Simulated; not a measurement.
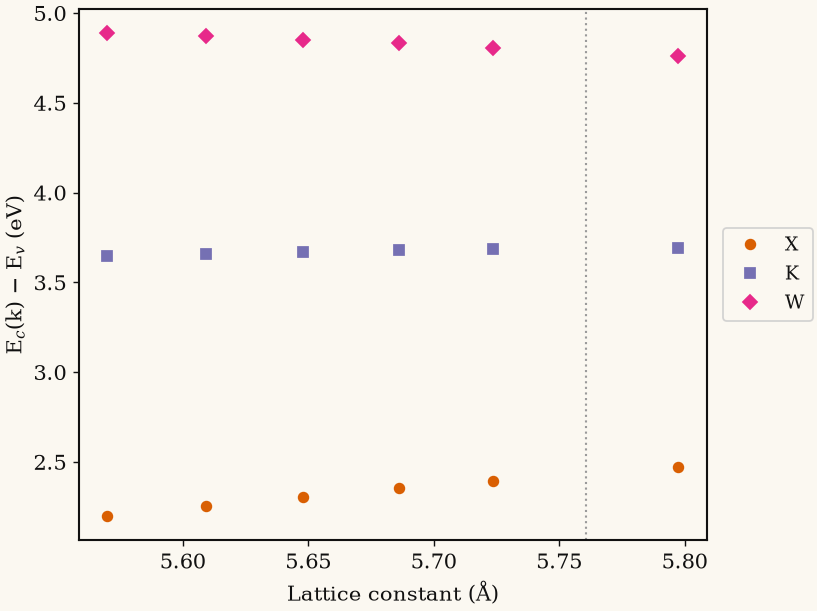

Lowest conduction level at each named k point, counted from the valence-band top at Γ. One run is left out (dotted line).

System: rocksalt CaS, space group Fm-3m (No. 225), 2 atoms in the primitive cell. The cell is scaled uniformly. Level of theory: PBE, built-in PAW, no spin polarisation, no spin-orbit coupling, 8×8×8 k mesh, 420 eV cutoff, Fermi-Dirac smearing of 0.05 eV.

| cell | X (eV) | K (eV) | W (eV) | pressure (GPa) |
| --- | --- | --- | --- | --- |
| a = 5.570 Å | 2.20 | 3.64 | 4.89 | 5.0 |
| a = 5.609 Å | 2.25 | 3.66 | 4.87 | 3.5 |
| a = 5.648 Å | 2.30 | 3.67 | 4.85 | 2.1 |
| a = 5.686 Å | 2.35 | 3.68 | 4.83 | 0.8 |
| a = 5.724 Å | 2.40 | 3.69 | 4.81 | −0.4 |
| a = 5.798 Å | 2.47 | 3.69 | 4.76 | −2.3 |

Question: Estimate the values at a = 5.761 Å.

Answer: Fits through the other points against the logarithm of the volume give 2.44 eV at X, 3.69 eV at K and 4.78 eV at W (straight lines). The run itself gives 2.44, 3.69 and 4.78 eV, within 0.01 eV of the estimates.

Question: Which of these conduction levels is lowest, and does that change?

Answer: The lowest is the one at X, over the whole range, so among these points the gap stays indirect.

Question: What are the deformation potentials dE/d ln V?

Answer: Straight lines against ln V have slopes of +2.3 eV at X, +0.4 eV at K and −1.1 eV at W.

LDA, GGA and most meta-GGA functionals understate gaps. Γ is left out: the lowest level there has a kink along the series, as when two levels cross.

Wall time of the runs with 2 atoms in the input: PBE single point (6 runs), 0.76 to 1.1 s each; PBE band structure, 2.3 s. They ran on one thread of Intel Xeon at 2.3 GHz. Launch command: `dft run input.yaml --threads 1 --pin off --max-ram 3584MiB --backend cpu --events-out ev --progress --plain --runs-dir out`. The times give a sense of scale, and aren't a controlled comparison. The hosts were shared, so the times are rough. The program was a development build.
